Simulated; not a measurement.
# ScAl2: what the fields show

```
Sc Al
1.0
     3.76340    0.00000   -3.76340
     0.00000   -3.76340    3.76340
    -7.52680   -7.52680   -7.52680
Sc Al
6 12
Cartesian
  -3.7625 -7.5259 -7.5260
  -3.7626 -3.7626 -3.7626
  0.0009 -3.7625 0.0009
  -5.6442 -9.4076 -5.6442
  -1.8808 -5.6442 -5.6443
  -1.8809 -1.8809 -1.8809
  -6.5600 -6.5600 -6.5600
  -2.7965 -6.5599 -2.7965
  0.9669 -2.7965 -2.7966
  -2.8499 -8.4684 -4.7050
  0.9134 -4.7050 -4.7050
  0.9135 -0.9415 -0.9415
  -4.7050 -6.6134 -4.7050
  -0.9416 -2.8500 -4.7050
  2.8219 -2.8499 -0.9415
  -4.7050 -8.4684 -2.8499
  -0.9416 -4.7050 -2.8499
  2.8219 -0.9415 -2.8499
```

Space group R3m; a cell that goes back to a database of computed crystals (as listed there, or changed since), not necessarily the ambient phase; not relaxed (largest force 0.6 eV/Å).

Theory: DFT PBEsol, scalar-relativistic, plane waves, PAW.

In a PAW calculation such maps are meaningful between the atoms, not at the nuclei.

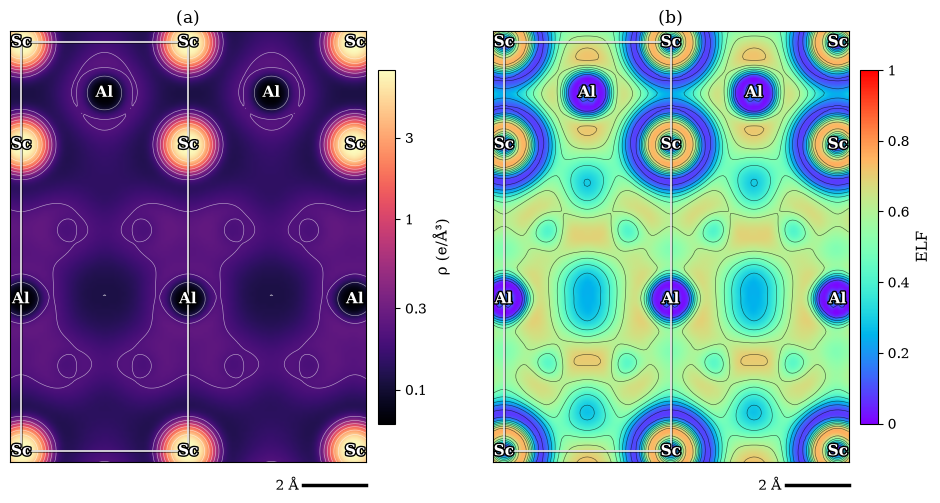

Figure 1. (a) valence electron density; (b) electron localisation function on the (010) plane of the conventional cell.

Read the bonding off the picture.

Answer. Atoms in the plane: Sc and Al. Atoms just off the plane (Al, 0.8 Å away) can leave unmarked features too. Sc–Al (3.11 Å): ρ at the midpoint is about 0.15 e/Å³; the ELF peaks at about 0.60 in the valence shell of Al, 1.1 Å from its nucleus, and is about 0.35 at the midpoint. Sc–Sc (3.26 Å): the density is about 0.12 e/Å³ at the midpoint; the ELF is about 0.25 at the midpoint: no localised pair shows between them. Sc–Al (3.13 Å): ρ is about 0.15 e/Å³ halfway; the ELF peaks at about 0.60 in the valence shell of Al, 1.1 Å from its nucleus, and is about 0.35 at the midpoint. Between the atoms the lowest density in this plane is 0.11 e/Å³. The features right at Sc lie inside the PAW spheres, where the map follows smoothed inner orbitals and isn't to be read closely.

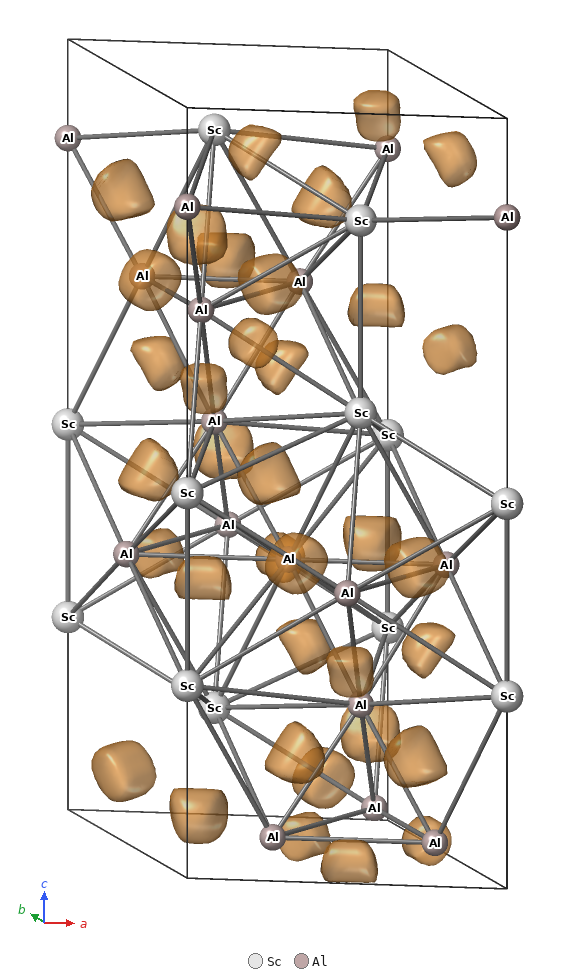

Figure 2. Isosurface of the electron localisation function at 0.7 (orange), seen slightly off an axis. Core shells and regions of very low density are left out. Sticks mark near contacts.

Identify the bonds, lone pairs and shells in this picture.

Answer. The surface consists of 36 pockets between the atoms, centred on no nucleus (multi-centre or interstitial), counted in one cell of 18 atoms. Regions shared between cells count once.


Al–Al (2.62 Å): the ELF peaks at about 0.70 between the atoms. Sc–Al (3.09 Å): the ELF peaks at about 0.60 in the valence shell of Al, 1.1 Å from its nucleus, and is about 0.35 at the midpoint.

Metal or insulator at this level of theory?

Answer. It is gapless in this calculation (a metal or semimetal).

The PBEsol single point behind this (6 atoms in its input) needed 29 s (wall time) on 2 threads of Arm Neoverse V1, with a peak memory of 0.63 GiB. The command was `dft run input.yaml --threads 2 --pin off --max-ram 5120MiB --backend cpu --events-out ev --progress --plain --runs-dir out`. The host was shared, so the time is rough. The program was a development build.
